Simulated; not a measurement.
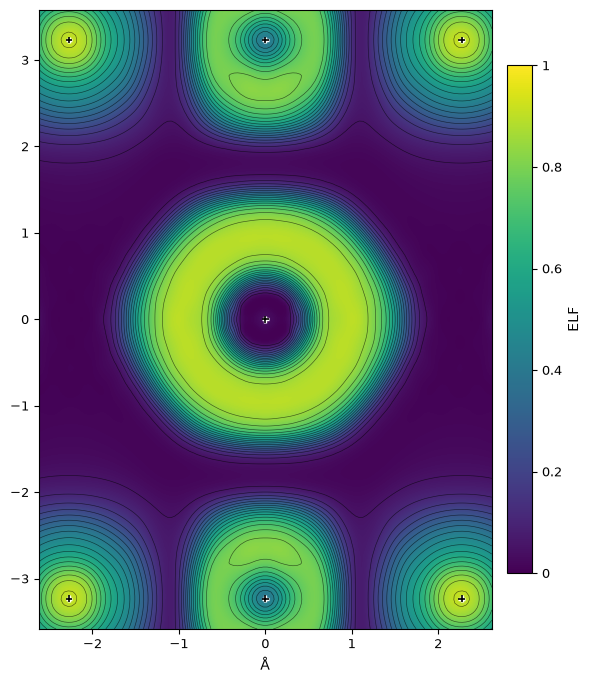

The electron localisation function on a plane through atoms (crosses mark nuclei in the plane).

Theory: DFT PBE, scalar-relativistic, plane waves, PAW.

Candidates:
A. Be2C, a = 4.41 Å, b = 4.41 Å, c = 4.41 Å, α = 90.00°, β = 90.00°, γ = 90.00°. Space group Fm-3m; changed on purpose from its base cell (volume × 1.06); computed pressure about −11 GPa in this cell.
B. CsCdF3, a = 4.54 Å, b = 4.54 Å, c = 4.60 Å, α = 90.00°, β = 90.00°, γ = 90.00°. Space group P4/mmm; a structure from a database of computed crystals, not necessarily the ambient phase; changed on purpose from its base cell (uniaxial strain along c, a, b and atoms relaxed: +1.0 %).
C. Mg, a = 3.23 Å, b = 5.26 Å, c = 11.52 Å, α = 90.00°, β = 90.00°, γ = 90.00°. Space group Fmmm; a cell that goes back to a database of computed crystals (as listed there, or changed since), not necessarily the ambient phase.

**Which candidate gave the map?**

Candidate B: CsCdF3 on the (101) plane of the conventional cell, which holds Cs, Cd and F. Cd–F (2.27 Å): the ELF is about 0.10 at the midpoint; no shared electron pair shows on this line. Cs–F (3.23 Å): the ELF is about 0.10 at the midpoint (an ionic contact with no shared pair).

Wall-clock times: PBE single point (3 atoms), 0.94 s on one thread; PBE cell relaxation (2 runs, 4 to 5 atoms), 7.2 to 26 s each on 1 to 2 threads. They ran on Intel Xeon 6975P-C (Granite Rapids). This isn't a like-for-like benchmark. The hosts were shared, so the times are rough. The program was a development build.
